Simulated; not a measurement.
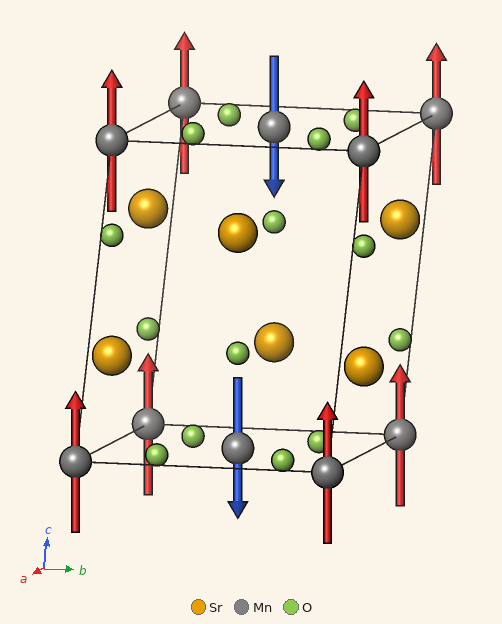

The crystal in a spheres-only representation, seen slightly off an axis. The frame is the cell (the run's own, in a reduced setting); atoms at its boundary are shown with their periodic copies. Arrows are the site magnetic moments above 0.25 μB (those induced on non-metal atoms are left out); longer means larger, and red and blue are up and down (without spin-orbit coupling the axis itself is arbitrary).

This is the lowest state found for Sr2MnO4. Computational set-up: DFT, PAW plane waves, PBE+U, a 420 eV plane-wave basis, k-points about 0.35 Å⁻¹ apart, Fermi-Dirac smearing of 0.1 eV, U = 5.89 eV and J = 0.43 eV on Mn d, collinear spins.

Question: Characterise the magnetic order.

Answer: Antiferromagnetic (within this cell). Site moments: 1 Mn +2.7 μB and 1 Mn −2.7 μB. The net spin moment of the whole cell is 0.0 μB.

The structure is a structure as deposited in the Crystallography Open Database, scaled to 100.9 % of the listed volume; no relaxation was done. It was run through an electronic-structure code as a DFT input.

The run behind this (14 atoms in its input) needed 1.9 min (wall time) on 2 threads (processor not recorded). The program was a development build.
